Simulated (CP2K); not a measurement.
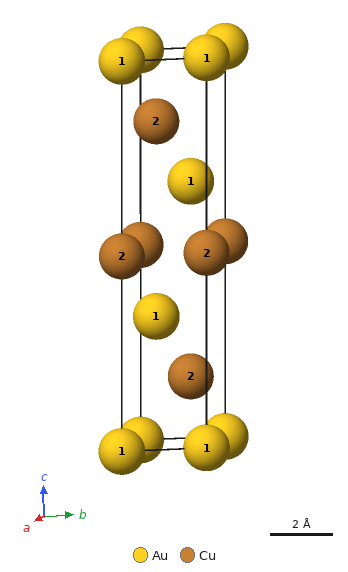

Starting structure of a crystal of CuAu (set up in R-3m). A spheres-only model of the conventional cell (3 times the calculation's cell), seen from a free direction. Lengths and directions refer to the drawn axes.

The run lets cell and atoms move.

Theory: CP2K 2026.2, Kohn-Sham DFT of a periodic cell, LDA, GTH-PADE with UZH-TZVP basis.

The input:
```
&GLOBAL
  PROJECT cuau_vcrelax
  RUN_TYPE CELL_OPT
  PRINT_LEVEL LOW
&END GLOBAL
&FORCE_EVAL
  METHOD QS
  STRESS_TENSOR ANALYTICAL
  &DFT
    BASIS_SET_FILE_NAME BASIS_MOLOPT_UZH
    POTENTIAL_FILE_NAME GTH_POTENTIALS
    &MGRID
      CUTOFF 500
      REL_CUTOFF 60
      NGRIDS 5
    &END MGRID
    &QS
      METHOD GPW
      EPS_DEFAULT 1.0E-9
      EXTRAPOLATION USE_PREV_P
    &END QS
    &KPOINTS
      SCHEME MONKHORST-PACK 8 8 8
      GAMMA_CENTERED T
    &END KPOINTS
    &SCF
      SCF_GUESS ATOMIC
      EPS_SCF 1.0E-6
      MAX_SCF 100
      ADDED_MOS 16
      CHOLESKY OFF
      EPS_EIGVAL 1.0E-7
      &DIAGONALIZATION ON
        ALGORITHM STANDARD
      &END DIAGONALIZATION
      &MIXING ON
        METHOD BROYDEN_MIXING
        ALPHA 0.4
        BETA 1.5
        NBUFFER 8
      &END MIXING
      &SMEAR ON
        METHOD FERMI_DIRAC
        ELECTRONIC_TEMPERATURE 116.05
      &END SMEAR
    &END SCF
    &XC
      &XC_FUNCTIONAL
        &LDA_X
        &END LDA_X
        &LDA_C_PW
        &END LDA_C_PW
      &END XC_FUNCTIONAL
    &END XC
    &PRINT
      &KPOINTS ON
      &END KPOINTS
      &MULLIKEN ON
        &EACH
          CELL_OPT 0
        &END EACH
        ADD_LAST NUMERIC
      &END MULLIKEN
      &MO ON
        ENERGIES T
        OCCUPATION_NUMBERS T
        &EACH
          QS_SCF 0
          CELL_OPT 0
        &END EACH
        ADD_LAST NUMERIC
      &END MO
      &LOWDIN ON
        &EACH
          CELL_OPT 0
        &END EACH
        ADD_LAST NUMERIC
      &END LOWDIN
      &HIRSHFELD ON
        SHAPE_FUNCTION DENSITY
        &EACH
          CELL_OPT 0
        &END EACH
        ADD_LAST NUMERIC
      &END HIRSHFELD
    &END PRINT
  &END DFT
  &SUBSYS
    &CELL
      A 4.5707264522 0.0000000000 0.0000000000
      B 3.6595307865 2.7384986259 0.0000000000
      C 3.6595307865 1.2176557475 2.4528940467
      PERIODIC XYZ
    &END CELL
    &COORD
      Au  0.0000000000 0.0000000000 0.0000000000
      Cu  5.9448940126 1.9780771867 1.2264470233
    &END COORD
    &KIND Au
      BASIS_SET TZVP-MOLOPT-PBE-GTH-q11
      POTENTIAL GTH-PADE-q11
    &END KIND
    &KIND Cu
      BASIS_SET TZVP-MOLOPT-PBE-GTH-q11
      POTENTIAL GTH-PADE-q11
    &END KIND
    &PRINT
      &ATOMIC_COORDINATES ON
      &END ATOMIC_COORDINATES
      &CELL ON
      &END CELL
    &END PRINT
  &END SUBSYS
  &PRINT
    &FORCES ON
    &END FORCES
    &STRESS_TENSOR ON
    &END STRESS_TENSOR
  &END PRINT
&END FORCE_EVAL
&MOTION
  &CELL_OPT
    OPTIMIZER BFGS
    MAX_ITER 40
    MAX_FORCE [eV*angstrom^-1] 0.02
    RMS_FORCE [eV*angstrom^-1] 0.02
    MAX_DR 1.0E-2
    RMS_DR 1.0E-2
    EXTERNAL_PRESSURE [bar] 0.0
    PRESSURE_TOLERANCE [bar] 300
    KEEP_SPACE_GROUP T
  &END CELL_OPT
  &PRINT
    &TRAJECTORY ON
    &END TRAJECTORY
    &CELL ON
    &END CELL
    &FORCES ON
    &END FORCES
    &STRESS ON
    &END STRESS
    &RESTART OFF
    &END RESTART
    &RESTART_HISTORY OFF
    &END RESTART_HISTORY
  &END PRINT
&END MOTION
```

Command:
```bash
OMP_NUM_THREADS=1 cp2k.psmp -i cuau_vcrelax.inp -o cuau_vcrelax.out
```

Predict the outcome.

No atom moves by more than 0.005 Å relative to the cell. The volume changes by −5.7 %, with a 2.886 → 2.866 Å (−0.7 %), b 2.886 → 2.845 Å (−1.4 %), c 12.769 → 12.329 Å (−3.4 %), γ 120.0° → 120.3°. Near-neighbour distances that change, for instance: Au1–Cu2 2.703 → 2.626 Å, Cu2–Cu2 2.886 → 2.844 Å, Au1–Au1 2.886 → 2.845 Å, Cu2–Cu2 (another image) 2.886 → 2.866 Å. Within 0.06 Å the space group is R-3m at the start and R-3m at the end; at a tighter tolerance it can be lower. The energy falls by 59.4 meV per cell of the calculation in 13 geometry steps.

Step by step:

```json
{"step": "0", "E − E(0), meV/atom": "0.00", "pressure, GPa": "-9.30", "volume, Å³/atom": "15.351"}
{"step": "1", "E − E(0), meV/atom": "-4.52", "pressure, GPa": "-8.56", "volume, Å³/atom": "15.263"}
{"step": "2", "E − E(0), meV/atom": "-22.45", "pressure, GPa": "0.44", "volume, Å³/atom": "14.408"}
{"step": "3", "E − E(0), meV/atom": "-23.13", "pressure, GPa": "-1.25", "volume, Å³/atom": "14.544"}
{"step": "4", "E − E(0), meV/atom": "-23.18", "pressure, GPa": "-1.11", "volume, Å³/atom": "14.532"}
{"step": "5", "E − E(0), meV/atom": "-23.65", "pressure, GPa": "-0.36", "volume, Å³/atom": "14.471"}
{"step": "6", "E − E(0), meV/atom": "-24.46", "pressure, GPa": "0.48", "volume, Å³/atom": "14.404"}
{"step": "7", "E − E(0), meV/atom": "-26.50", "pressure, GPa": "1.69", "volume, Å³/atom": "14.314"}
{"step": "8", "E − E(0), meV/atom": "-28.06", "pressure, GPa": "2.56", "volume, Å³/atom": "14.261"}
{"step": "9", "E − E(0), meV/atom": "-29.16", "pressure, GPa": "1.39", "volume, Å³/atom": "14.350"}
{"step": "10", "E − E(0), meV/atom": "-29.74", "pressure, GPa": "0.06", "volume, Å³/atom": "14.462"}
{"step": "11", "E − E(0), meV/atom": "-29.72", "pressure, GPa": "-0.06", "volume, Å³/atom": "14.474"}
{"step": "12", "E − E(0), meV/atom": "-29.71", "pressure, GPa": "-0.01", "volume, Å³/atom": "14.471"}
{"step": "13", "E − E(0), meV/atom": "-29.71", "pressure, GPa": "", "volume, Å³/atom": "14.471"}
```

The end point in the same view:

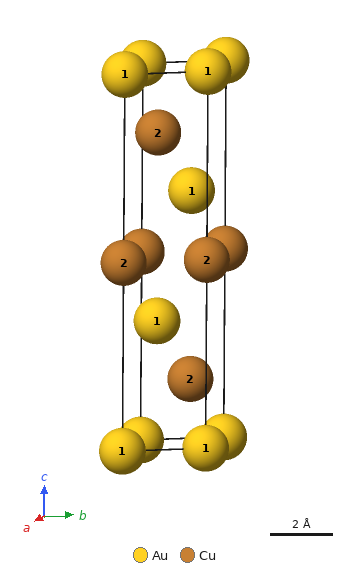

The LDA cell relaxation behind this (2 atoms in its input) needed 28 min (wall time) on one thread of AMD EPYC 9R45 (Zen 5). The host was shared, so the time is rough.
